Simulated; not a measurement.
```
CELL_PARAMETERS angstrom
0.00000 8.28823 0.00000
-8.28823 0.00000 0.00000
4.14412 -4.14412 5.90400
ATOMIC_POSITIONS crystal
In 0.24642 0.25677 0.51353
In 0.76711 0.25677 0.51353
In 0.28587 0.73344 0.46688
In 0.68101 0.73344 0.46688
Ga 0.75829 0.74785 0.01658
Ga 0.23677 0.77059 0.97354
Ga 0.75829 0.26874 0.01658
Ga 0.23677 0.20295 0.97354
As 0.87871 0.64208 0.76960
As 0.39089 0.12752 0.76960
As 0.87871 0.12752 0.76960
As 0.39089 0.64208 0.76960
As 0.88319 0.63319 0.26639
As 0.37727 0.12727 0.25455
As 0.86465 0.11465 0.22930
```

Computed without spin polarisation.

These are results of an electronic-structure code, DFT PBEsol, scalar-relativistic, plane waves, PAW, not measurements.

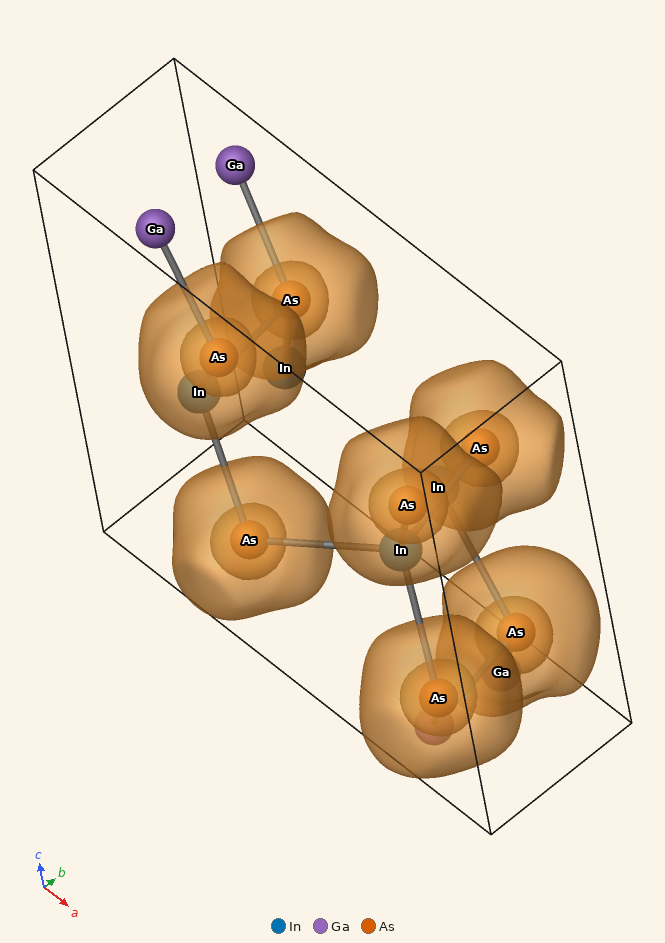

In$_{4}$Ga$_{4}$As$_{7}$ (cell with a defect). Isosurface of the electron localisation function at 0.55 (orange), seen slightly off an axis. Core shells and regions of very low density are left out. Sticks mark near contacts.

In a PAW calculation such maps are meaningful between the atoms, not at the nuclei.

### Identify the bonds, lone pairs and shells in this picture.

The surface consists of seven regions on As in which the atom's valence shell and bonds are merged, counted in one cell of 15 atoms. Any copies at cell faces, edges or corners count once. Profiles from the grid: Ga–As (2.44 Å): the ELF peaks at about 0.75 between the atoms. In–As (2.60 Å): the ELF peaks at about 0.75 between the atoms.

Time and hardware: the PBEsol relaxation behind this (15 atoms in its input) took 4.6 min (wall time) on 4 threads of Arm Neoverse V1, with a peak memory of 1.8 GiB. The command was `dft run input.yaml --threads 4 --pin off --max-ram 9216MiB --backend cpu --events-out ev --progress --plain --runs-dir out`. The host was shared, so the time is rough. The program was a development build.
